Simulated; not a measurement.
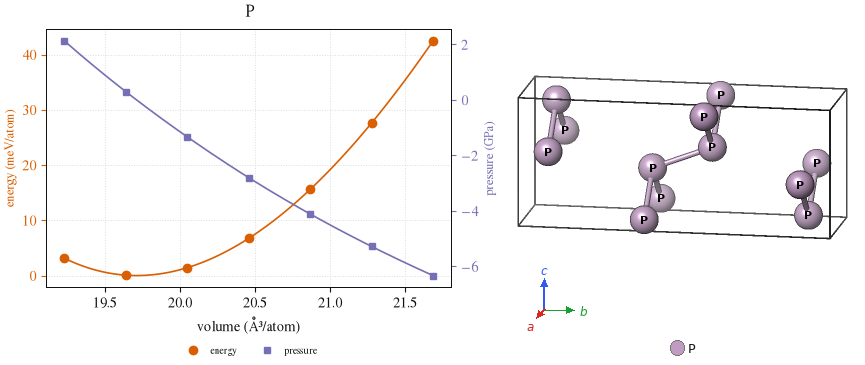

The plot gives the computed energy and pressure against volume for P, space group Cmce (No. 64). The conventional cell is drawn beside the plot.

Cell as given: a = 5.708 Å, b = 5.708 Å, c = 4.544 Å, α = 90.00°, β = 90.00°, γ = 146.44°; 4 atoms.

Method: plane-wave DFT, no spin polarisation; energies at scaled volumes of the given cell, shape and fractions fixed, counted from the fit's minimum, third-order Birch-Murnaghan fit. Level: PBEsol with D3(BJ).

| setting | value |
| --- | --- |
| k mesh | 8×8×6 |
| occupations | Fermi–Dirac |
| smearing width | 0.05 eV |
| potentials | built-in PAW |
| wave cutoff | 420 eV |
| density cutoff | 1680 eV |

### How stiff is the solid, and where is its volume at rest?

A third-order Birch–Murnaghan fit gives V0 = 19.71 Å³/atom, B0 = 81.7 GPa and B′ = 4.4.

### Read off the course of the pressure.

It falls from 2.13 GPa at volume 19.23 Å³/atom to −6.33 GPa at 21.69 Å³/atom, and changes sign near 19.71 Å³/atom.

Keep in mind: the atomic fractions, and in a volume scan the shape, are frozen while scaling, which makes layered, chain and framework solids too stiff.

The computed values:

| volume (Å³/atom) | energy (meV/atom) | pressure (GPa) |
| --- | --- | --- |
| 19.23 | 3.13 | 2.13 |
| 19.64 | 0.07 | 0.30 |
| 20.05 | 1.42 | −1.33 |
| 20.46 | 6.74 | −2.80 |
| 20.87 | 15.59 | −4.11 |
| 21.28 | 27.61 | −5.28 |
| 21.69 | 42.47 | −6.33 |

Run time: the PBEsol+D3(BJ) equation of state behind this (4 atoms in its input) took 90 s (wall time) on 2 threads of Intel Xeon at 2.5 GHz (Skylake/Cascade Lake). The host was shared, so the time is rough. The program was a development build.
